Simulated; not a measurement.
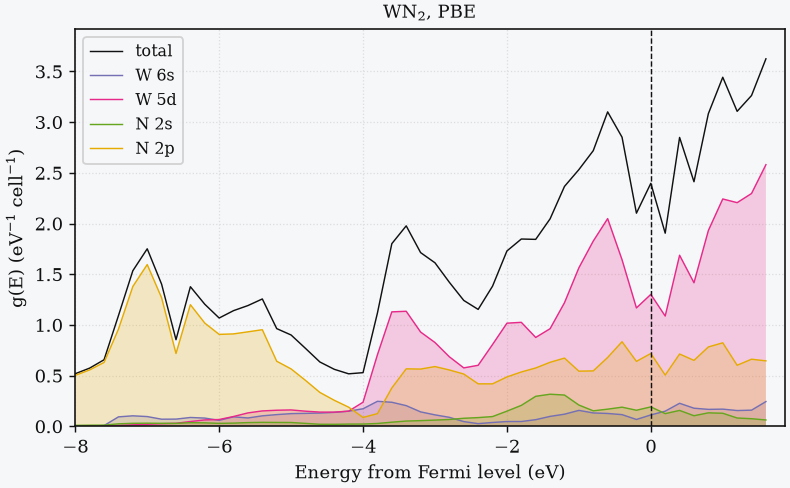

Simulated data, not a measurement (program: the program).

Density of states. Energies are counted from the Fermi level. The partial curves are projected on Löwdin-orthogonalised atomic shells.

Input of the run:

```
crystal:
  lattice:
    - [1.4449992602, 0.8342707119, 5.46667]
    - [-1.4449992602, 0.8342707119, 5.46667]
    - [0.0, -1.6685414237, 5.46667]
  atoms:
    - { symbol: W, position: [0.0, 0.0, 0.0] }
    - { symbol: "N", position: [0.177, 0.177, 0.177] }
    - { symbol: "N", position: [0.823, 0.823, 0.823] }
kpoints:
  mp_grid: { grid: [15, 15, 15] }
  band_path:
    path:
      - [0.0, 0.0, 0.0]
      - [0.5, 0.5, 0.5]
      - [0.8178067099, 0.1821932901, 0.5]
      - [0.5, -0.1821932901, 0.1821932901]
      - [0.5, 0.0, 0.0]
      - [0.0, 0.0, 0.0]
      - [0.341096645, -0.341096645, 0.0]
      - [0.658903355, 0.0, 0.341096645]
      - [0.5, 0.0, 0.5]
    npoints: 8
scf:
  occupations: { method: fermi_dirac, width: 0.03 }
hamiltonian:
  xc: pbe
  pseudopotentials: { kind: paw }
output:
  forces: true
  stress: true
  eigenvalues: true
  efg: { contact_densities: true }
  populations: true
  bader: true
  dos: { projected: true, de: 0.2, e_range: [-14, 8] }
```

Metal or insulator, and how many states lie at the Fermi level?

It is a metal. The density of states at the Fermi level is about 2.1 per eV and cell (mean within 0.25 eV), or 0.71 per atom.

Which states dominate at the Fermi level?

By projected weight, the states within 0.3 eV of the Fermi level are W 5d (55 %) and N 2p (30 %).

The atoms aren't at rest in this cell (largest force 0.6 eV/Å), so the relaxed material can differ. The cell is at −19 GPa in this functional. Spin-orbit coupling is left out, which matters for W.

The run behind this (3 atoms in its input) took 30 s of wall time on one thread (processor not recorded). The program was a development build.
